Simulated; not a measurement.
System: Ge$_{2}$Sb$_{2}$Te$_{5}$, space group P-3m1 (No. 164), 9 atoms in the cell.

```
Te Sb Ge
1.0
     4.29406    0.00000    0.00000
    -2.14703    3.71877    0.00000
     0.00000    0.00000   17.10135
Te Sb Ge
5 2 2
Direct
  0.66667 0.33333 0.41989
  0.33333 0.66667 0.58011
  0.33333 0.66667 0.20154
  0.66667 0.33333 0.79846
  0.00000 0.00000 0.00000
  0.00000 0.00000 0.32007
  0.00000 0.00000 0.67993
  0.66667 0.33333 0.10290
  0.33333 0.66667 0.89711
```

Computed with an electronic-structure code: PBE, built-in PAW, no spin polarisation, no spin-orbit coupling, 7×7×2 k mesh, 420 eV cutoff, Fermi-Dirac smearing of 0.05 eV.

Predict the main features of the band structure. The path is Γ–M–K–Γ–A–L–H–A|L–M|K–H.

A semiconductor. The gap along this path is 0.26 eV, from the valence-band top at Γ to the conduction-band bottom between K and Γ; the smallest direct gap, at Γ, is only slightly larger at 0.28 eV. At Γ the lowest conduction band lies only 0.02 eV higher. The top valence level at Γ is a single band, not degenerate (spin aside). The top valence band spans 1.3 eV and the lowest conduction band 1.3 eV. The direct gaps are 1.28 eV at M, 0.64 eV at A and 0.90 eV at L.

Spin-orbit coupling is left out, which matters for Te, Sb and Ge and can close so small a gap. LDA, GGA and most meta-GGA functionals understate gaps. The cell comes from a database of computed structures, and whether it is the stable form of this composition wasn't checked.

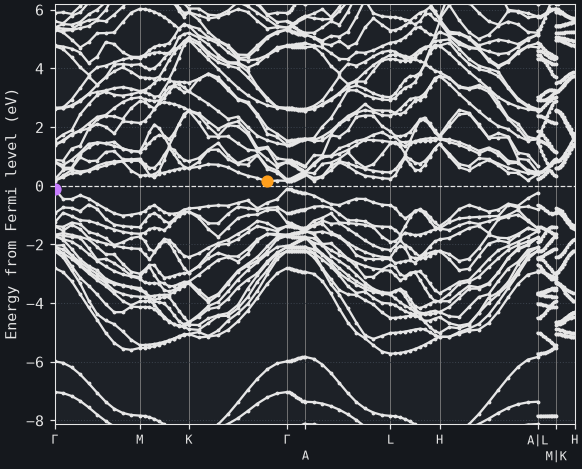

Band structure. Energies are counted from the Fermi level.

A run of the PBE band structure behind this (9 atoms in its input) took 25 s on 4 threads of Arm Neoverse V1, with a peak memory of 1.5 GiB. Command: `dft run input.yaml --threads 4 --pin off --max-ram 11264MiB --backend cpu --events-out ev --progress --plain --runs-dir out`. The host was shared with other jobs. The program was a development build.
